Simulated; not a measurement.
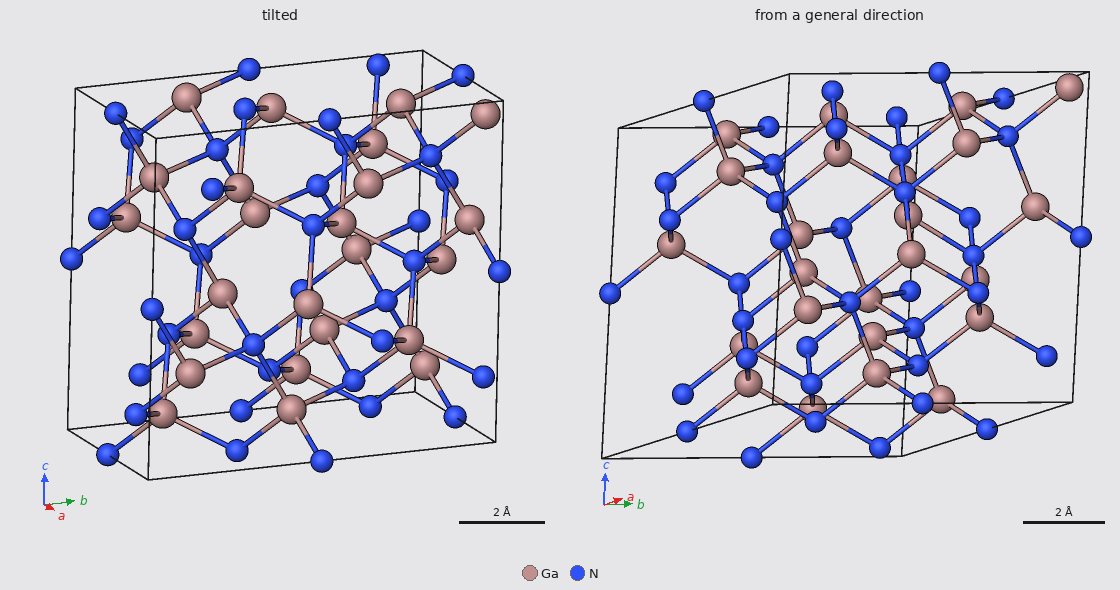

Ball-and-stick drawing of the structure, looking slightly off an axis and from a general direction. The supercell is drawn as a box. The host is GaN, in a cell of 48 sites, and the cell carries a charge of +1.

### How does this supercell depart from the perfect host?

A nitrogen vacancy. Around the empty site lie four Ga at about 2.0 Å.

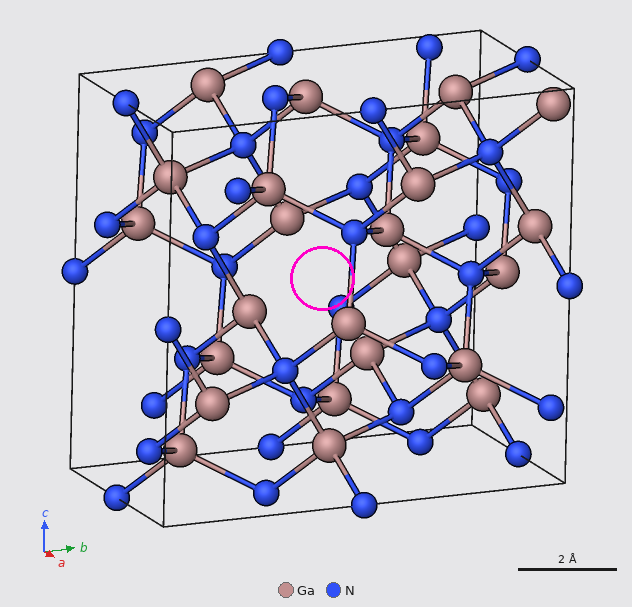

The same cell with a ring at the defect's site.

The atoms were relaxed in the host's cell with the program, DFT PBE, scalar-relativistic, plane waves, PAW.

The PBE relaxation behind this (47 atoms in its input) needed 57 s on 4 threads of virtual AMD Turin (Zen 5), with a peak memory of 2.9 GiB. The machine was shared, and the program was a development build.
